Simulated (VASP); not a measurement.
## Two runs on CoO

System: CoO (R3m, 2 atoms in the cell).
Method of run 1: Kohn-Sham DFT of a periodic cell, r2SCAN, VASP PAW PBE potentials, recommended, spin-polarised (VASP 6.6.1).

The structure derives from a Materials Project entry. 

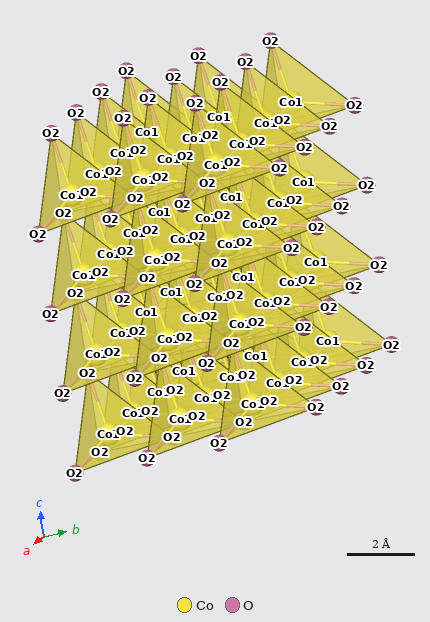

Figure 1. The structure as given in the input (polyhedral view of the cell of the calculation, repeated 3 × 2 × 3, seen slightly off an axis; polyhedra are completed across the faces of the cell; atoms are numbered from 1 in the order of the input).

**INCAR, run 1**
```
SYSTEM = CoO
  PREC = Accurate
  ENCUT = 900
  EDIFF = 1E-8
  ISMEAR = 0
  SIGMA = 0.05
  LREAL = .FALSE.
  LASPH = .TRUE.
  NELM = 100
  ALGO = Normal
  ISIF = 2
  LWAVE = .FALSE.
  LCHARG = .FALSE.
  ISPIN = 2
  MAGMOM = 2 0
  LORBIT = 11
  LMAXMIX = 4
  METAGGA = R2SCAN
  LMIXTAU = .TRUE.
  NBANDS = 18
  ADDGRID = .FALSE.
```

**KPOINTS, run 1**
```
regular mesh
0
G
  13 13 13
  0 0 0
```

**POSCAR, run 1**
```
CoO
1.0
    1.6022198417      0.9250420569      2.5664708903
   -1.6022198417      0.9250420569      2.5664708903
    0.0000000000     -1.8500841138      2.5664708903
Co O
1 1
Direct
    0.9989783200      0.9989783200      0.9989783200
    0.7510210300      0.7510210300      0.7510210300
```

Launched with:
```bash
cat potpaw_PBE.64/Co/POTCAR potpaw_PBE.64/O/POTCAR > POTCAR
mpirun -np 1 vasp_std > vasp.out
```

Hardware: 1 thread of Intel Xeon (Sapphire Rapids), 128 GiB of memory available, shared host.

**OSZICAR and lines of OUTCAR (run 1)**
```
N       E                     dE             d eps       ncg     rms          rms(c)
DAV:   1     0.105285950415E+03    0.10529E+03   -0.94314E+03 16824   0.143E+03
DAV:   2    -0.187446409953E+02   -0.12403E+03   -0.10563E+03 17606   0.293E+02
DAV:   3    -0.277570757646E+02   -0.90124E+01   -0.86591E+01 19196   0.808E+01
DAV:   4    -0.278755540898E+02   -0.11848E+00   -0.11834E+00 19786   0.857E+00
DAV:   5    -0.278787479933E+02   -0.31939E-02   -0.31934E-02 21288   0.141E+00    0.201E+01
DAV:   6    -0.226502954269E+02    0.52285E+01   -0.34795E+01 18280   0.889E+01    0.272E+01
DAV:   7    -0.210865364656E+02    0.15638E+01   -0.10162E+01 20788   0.564E+01    0.973E+00
DAV:   8    -0.212387284670E+02   -0.15219E+00   -0.82173E-01 19218   0.896E+00    0.528E+00
DAV:   9    -0.213527589366E+02   -0.11403E+00   -0.52744E-01 18864   0.447E+00    0.115E+00
DAV:  10    -0.213349053358E+02    0.17854E-01   -0.68906E-02 19042   0.351E+00    0.776E-01
DAV:  11    -0.213620692706E+02   -0.27164E-01   -0.33599E-02 18028   0.182E+00    0.313E-01
DAV:  12    -0.213619900994E+02    0.79171E-04   -0.15424E-03 22334   0.418E-01    0.168E-01
DAV:  13    -0.213627501348E+02   -0.76004E-03   -0.69693E-04 19692   0.272E-01    0.568E-02
DAV:  14    -0.213628144215E+02   -0.64287E-04   -0.19935E-04 22712   0.156E-01    0.245E-02
DAV:  15    -0.213628078332E+02    0.65883E-05   -0.97395E-06 21584   0.385E-02    0.742E-03
DAV:  16    -0.213628113472E+02   -0.35140E-05   -0.95250E-07 19706   0.118E-02    0.403E-03
DAV:  17    -0.213628121395E+02   -0.79228E-06   -0.69460E-07 18012   0.861E-03    0.320E-03
DAV:  18    -0.213628120071E+02    0.13240E-06   -0.24014E-07 18124   0.495E-03    0.825E-04
DAV:  19    -0.213628120694E+02   -0.62307E-07   -0.19599E-08 18706   0.159E-03    0.576E-04
DAV:  20    -0.213628120663E+02    0.30623E-08   -0.73276E-09 12066   0.146E-03
   1 F= -.21362812E+02 E0= -.21362799E+02  d E =-.261186E-04  mag=     2.9997
[... from OUTCAR:]
  free energy    TOTEN  =       -21.36281207 eV
  energy without entropy =      -21.36278595  energy(sigma->0) =      -21.36279901
 E-fermi :   5.9761     XC(G=0): -11.8433     alpha+bet :-11.7088
  free  energy   TOTEN  =       -21.3628120663 eV
  energy  without entropy=      -21.3627859477  energy(sigma->0) =      -21.36279901
```

For run 2 the input was changed thus:
```diff
-  ENCUT = 900
-  EDIFF = 1E-8
+  ENCUT = 500
+  EDIFF = 1E-7
-  13 13 13
+  7 7 7
-    0.9989783200      0.9989783200      0.9989783200
-    0.7510210300      0.7510210300      0.7510210300
+    1.0025120000      0.9931640000      0.9985320000
+    0.7094160000      0.7768130000      0.7570490000
```

Predict how the results change.

With the same functional and potentials, run 2 lies 38.2 meV per atom higher (other lines of the input change too). The gap of 0.12 eV on the mesh closes. The pressure goes from 3.96 to 4.72 GPa. The largest force goes from 0.376 to 1.210 eV/Å. The SCF takes 23 iterations against 20. The irreducible k-points go from 231 to 172. The plane waves at Γ go from 1414.0 to 589.0. On the same kind of shared host run 2 took about 0.39 times as long.

**OSZICAR and lines of OUTCAR (run 2)**
```
N       E                     dE             d eps       ncg     rms          rms(c)
DAV:   1     0.710418104531E+02    0.71042E+02   -0.65163E+03 12656   0.912E+02
DAV:   2    -0.223922662835E+02   -0.93434E+02   -0.80661E+02 13172   0.222E+02
DAV:   3    -0.277857744746E+02   -0.53935E+01   -0.52680E+01 14320   0.585E+01
DAV:   4    -0.278516123982E+02   -0.65838E-01   -0.65781E-01 15410   0.605E+00
DAV:   5    -0.278535078122E+02   -0.18954E-02   -0.18951E-02 15388   0.997E-01    0.201E+01
DAV:   6    -0.225373491245E+02    0.53162E+01   -0.32921E+01 13628   0.875E+01    0.267E+01
DAV:   7    -0.210525303826E+02    0.14848E+01   -0.92626E+00 15452   0.549E+01    0.992E+00
DAV:   8    -0.211875920677E+02   -0.13506E+00   -0.67156E-01 14402   0.806E+00    0.529E+00
DAV:   9    -0.212771085174E+02   -0.89516E-01   -0.36996E-01 14010   0.396E+00    0.111E+00
DAV:  10    -0.212658900622E+02    0.11218E-01   -0.65945E-02 13960   0.316E+00    0.708E-01
DAV:  11    -0.212852871505E+02   -0.19397E-01   -0.26993E-02 13796   0.160E+00    0.330E-01
DAV:  12    -0.212855557931E+02   -0.26864E-03   -0.27036E-03 17474   0.486E-01    0.187E-01
DAV:  13    -0.212863159292E+02   -0.76014E-03   -0.90077E-04 14022   0.345E-01    0.873E-02
DAV:  14    -0.212863932740E+02   -0.77345E-04   -0.33461E-04 17458   0.170E-01    0.270E-02
DAV:  15    -0.212863878614E+02    0.54126E-05   -0.27211E-05 16592   0.526E-02    0.132E-02
DAV:  16    -0.212863924505E+02   -0.45891E-05   -0.60643E-06 15920   0.218E-02    0.698E-03
DAV:  17    -0.212863937080E+02   -0.12574E-05   -0.57512E-06 14804   0.171E-02    0.475E-03
DAV:  18    -0.212863946732E+02   -0.96525E-06   -0.28266E-06 13954   0.113E-02    0.348E-03
DAV:  19    -0.212863960263E+02   -0.13531E-05   -0.80965E-06 13110   0.181E-02    0.272E-03
DAV:  20    -0.212863966240E+02   -0.59762E-06   -0.49265E-06 12638   0.144E-02    0.211E-03
DAV:  21    -0.212863972393E+02   -0.61532E-06   -0.20944E-05 15232   0.297E-02    0.120E-03
DAV:  22    -0.212863969763E+02    0.26300E-06   -0.21833E-06 14396   0.971E-03    0.598E-04
DAV:  23    -0.212863969778E+02   -0.14948E-08   -0.86648E-08  7526   0.246E-03
   1 F= -.21286397E+02 E0= -.21286294E+02  d E =-.205679E-03  mag=     2.9948
[... from OUTCAR:]
  free energy    TOTEN  =       -21.28639698 eV
  energy without entropy =      -21.28619130  energy(sigma->0) =      -21.28629414
 E-fermi :   5.9246     XC(G=0): -11.8477     alpha+bet :-11.7088
  free  energy   TOTEN  =       -21.2863969778 eV
  energy  without entropy=      -21.2861912990  energy(sigma->0) =      -21.28629414
```

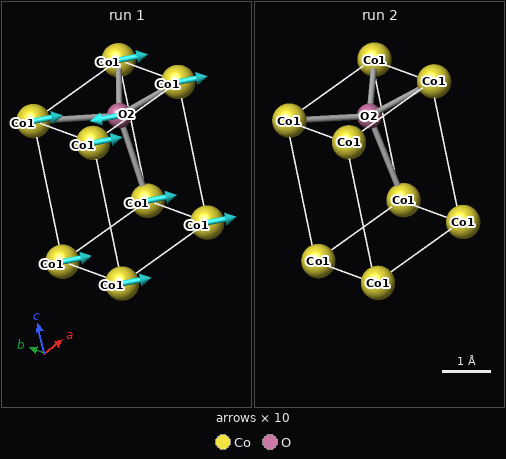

Figure 2. The two input geometries at one scale (ball-and-stick view of the cell of the calculation, seen slightly off an axis). The teal arrows on the first give the shifts of the atoms relative to the cell, with their mean removed, magnified 10 times. The largest moves, 0.063 Å, are those of Co1 and O2. Largest moves by element: Co 0.063 Å, O 0.063 Å. (The mean shift of all atoms is removed.) The cell stays as it was. Among the contacts that change: Co1–O2 1.963 → 1.846 Å.

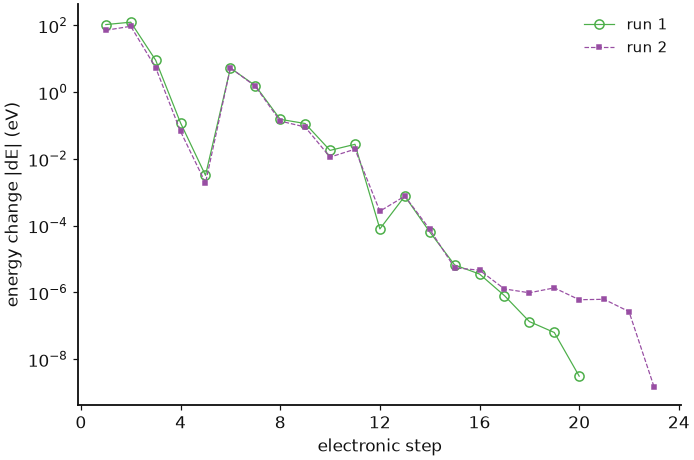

Figure 3. Convergence of the two runs: energy change |dE| against the electronic step. Run 1 takes 20 steps in all, and run 2 takes 23.

**The two runs side by side**

| quantity | run 1 | run 2 |
| --- | --- | --- |
| outcome | converged | converged |
| free energy per atom (eV) | −10.6814 | −10.6432 |
| gap on the mesh (eV) | 0.12 | 0.00 |
| net moment of the cell (μB) | 3.00 | 2.99 |
| pressure (GPa) | 3.96 | 4.72 |
| largest force (eV/Å) | 0.376 | 1.210 |
| SCF iterations | 20 | 23 |
| irreducible k-points | 231 | 172 |
| plane waves at Γ | 1414 | 589 |

For run 1: Semilocal DFT without U tends to delocalise the d electrons of such compounds and to underestimate the gap. For run 2: The settings depart from the standard set-up of this series, which can bear on the numbers.

Run times: of two timed runs behind this (r2SCAN single point; inputs of 2 atoms), the shorter took 5.8 min of wall time and the longer 15 min, on one MPI rank of Intel Xeon Platinum 8488C (Sapphire Rapids). The machines were shared with other jobs, which can slow a run.
